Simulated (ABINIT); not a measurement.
# Dielectric calculation of SnO2 (part 3 of 3)

Continued. System: SnO2 (R-3m, 3 atoms in the cell). Method: Kohn-Sham DFT of a periodic cell, LDA, PseudoDojo NC SR LDA v0.4.1 standard, no spin polarisation (ABINIT 10.8.3); cutoff 952.4 eV, 6×6×6 k-mesh, fixed occupations. The structure derives from a Materials Project entry.

Geometry of the input (Å; fractional positions):
```
1.6171  0.9336  4.8006
-1.6171  0.9336  4.8006
0.0000  -1.8673  4.8006
Sn 0.5000  0.5000  0.5000
O  0.7628  0.7628  0.7628
O  0.2372  0.2372  0.2372
```

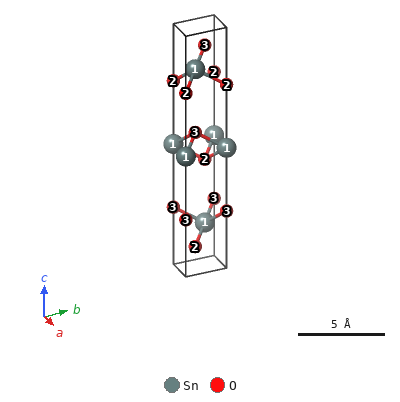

**Figure 1.** The input geometry (ball-and-stick view of the cell 3 times as large as that of the calculation, set on its symmetry axes, seen slightly off an axis; atoms are numbered from 1 in the order of the input). An atom can appear more than once, as a periodic image.

File anaddb.abo, continued
```
 The violation of the charge neutrality conditions
 by the effective charges is as follows :
    atom        electric field
 displacement     direction
       1               1       -0.017097        0.000000
       1               2       -0.000000        0.000000
       1               3       -0.000000        0.000000
       2               1        0.000000        0.000000
       2               2       -0.017097        0.000000
       2               3       -0.000000        0.000000
       3               1        0.000000        0.000000
       3               2        0.000000        0.000000
       3               3       -0.002229        0.000000

 Effective charge tensors after
 imposition of the charge neutrality (if requested by user),
 and eventual restriction to some part :
   atom    displacement
         1         1    4.537168E+00    2.409522E-16    5.217015E-17
         1         2   -1.542495E-16    4.537168E+00   -9.264416E-16
         1         3    8.834298E-17    6.881941E-17    1.936417E+00
         2         1   -2.268584E+00   -1.204761E-16   -2.608507E-17
         2         2    7.712474E-17   -2.268584E+00    4.632209E-16
         2         3   -4.417149E-17   -3.440971E-17   -9.682085E-01
         3         1   -2.268584E+00   -1.204761E-16   -2.608507E-17
         3         2    7.712474E-17   -2.268584E+00    4.632209E-16
         3         3   -4.417149E-17   -3.440971E-17   -9.682085E-01
 Now, the imaginary part of the dynamical matrix is zeroed

================================================================================

 anaddb : the run completed successfully.
```

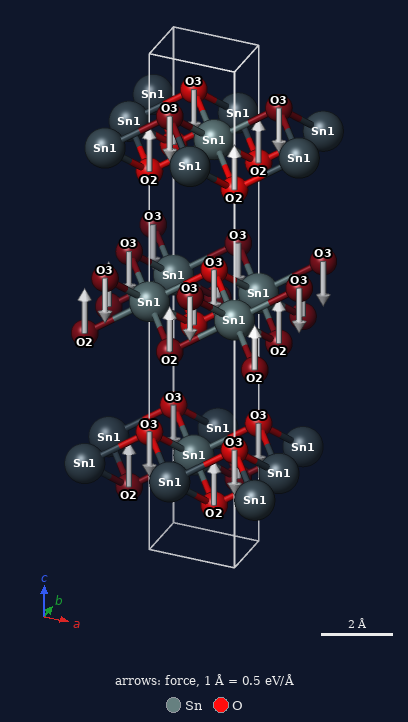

**Figure 2.** Forces on the atoms as white arrows (ball-and-stick view of the cell 3 times as large as that of the calculation, set on its symmetry axes, seen slightly off an axis; neighbours outside the cell are drawn fainter; atoms are numbered from 1 in the order of the input). The largest act on O2, O3 (0.66 eV/Å). The geometry is not a stationary point of this energy.

Summary

| quantity | value |
| --- | --- |
| outcome | converged |
| space group (tolerance 0.01 Å) | R-3m (166) |
| electrons treated | 26 |
| free energy | −3036.6597 eV |
| Fermi energy | 1.757 eV |
| pressure | −10.07 GPa |
| largest force (length of the vector) | 0.661 eV/Å |
| ε∞ (xx, yy, zz) | 4.69, 4.69, 2.91 |
| Born charges (mean of the diagonal) | Sn1 (3.67 e); O2, O3 (−1.84 e) |
| wall time | 18 min (CPU time 72 min) |
| peak memory | 0.64 GiB |

Points of doubt noted for this run: cutoff too low for stress. The cell is under a tension of 10.1 GPa at this level, so it is not at its volume of zero pressure.

Hardware used: 4 MPI ranks of Intel Xeon at 2.5 GHz (Skylake/Cascade Lake). The host was shared with other jobs.
